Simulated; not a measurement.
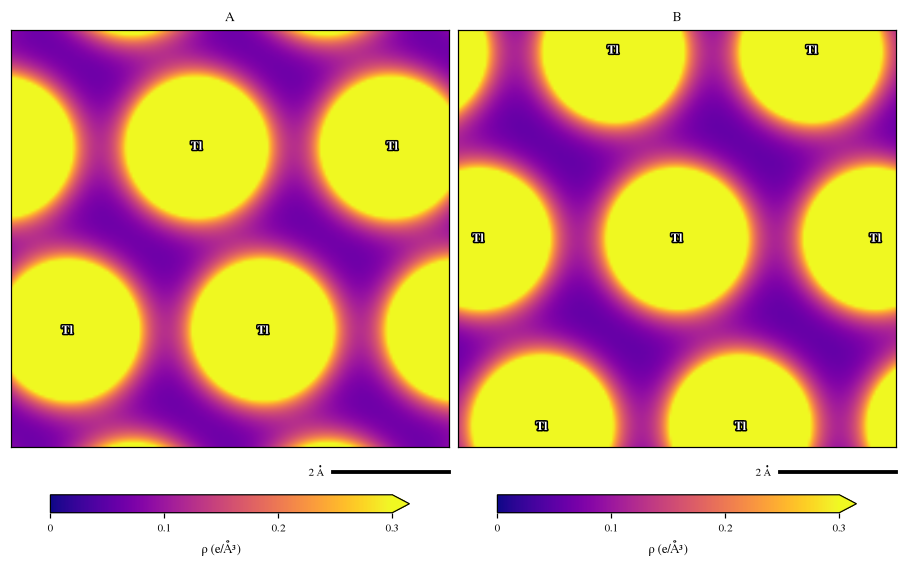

Tl. The valence pseudo-density of two cells that differ in size and shape, on the (010) plane of each (indices in the axes of the calculation cell), at one length scale and on one colour scale: B has 31.0 Å³ an atom and A 29.7.

Space group I4/mmm; computed without spin polarisation.

Computed with DFT PBEsol, scalar-relativistic, plane waves, PAW.

The density is the valence pseudo-density of a PAW calculation; it isn't the true density close to the nuclei.

The larger cell:

```yaml
crystal:
  lattice:
    - [-1.99923, 1.99923, 1.94100]
    - [1.99923, -1.99923, 1.94100]
    - [1.99923, 1.99923, -1.94100]
  atoms:
    - { symbol: Tl, position: [0.00000, 0.00000, 0.00000] }
```

The smaller cell: a = 3.379 Å, b = 3.379 Å, c = 3.379 Å, α = 109.88°, β = 109.88°, γ = 108.66°.

What changes from the larger cell to the smaller?

From the larger cell to the smaller, the shortest Tl–Tl contact goes from 3.43 to 3.38 Å, and the density at its midpoint from 0.12 to 0.13 e/Å³; the pressure goes from −2.4 to −1.3 GPa.

Two timed runs behind this (PBEsol single point) needed 11 s of wall time each, on one thread of Arm Neoverse V1. Launch command: `dft run input.yaml --threads 1 --pin off --max-ram 2560MiB --backend cpu --events-out ev --progress --plain --runs-dir out`. The hosts were shared with other jobs. The program was a development build.
